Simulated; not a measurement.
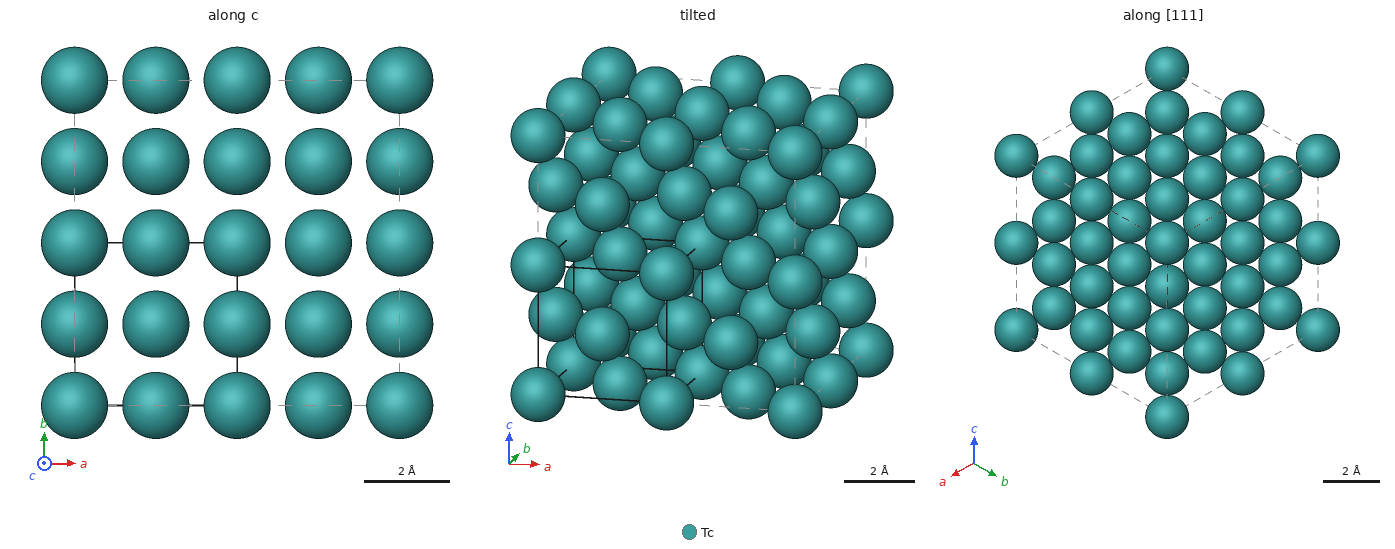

Spheres-only representation of a periodic structure, projected along the c axis, slightly off an axis and along [111]. The conventional unit cell (solid box) is repeated to 2×2×2 cells. Cell: a = 3.834 Å, b = 3.834 Å, c = 3.834 Å, α = 90.00°, β = 90.00°, γ = 90.00°.

The element is technetium. The lattice is face-centred cubic and the space group Fm-3m (No. 225). Its structure type: face-centred cubic (Cu type). The cell holds four atoms. Each Tc atom is coordinated by twelve Tc in a cuboctahedral arrangement at about 2.7 Å.

Source of the structure: a structure as deposited in the Crystallography Open Database. The cell was then strained or its atoms displaced on purpose. An electronic-structure calculation with the program was run on it.

At this level of theory the cell isn't at rest (compressed, at 9 GPa), so its distances can differ from those at equilibrium, the more so the softer the solid.

The run behind this needed 20 s of wall time on one thread of Arm Neoverse V1, with a peak memory of 0.42 GiB. Command: `dft run input.yaml --threads 1 --pin off --max-ram 2048MiB --backend cpu --events-out ev --progress --plain --runs-dir out`. The host was shared with other jobs. The program was a development build.
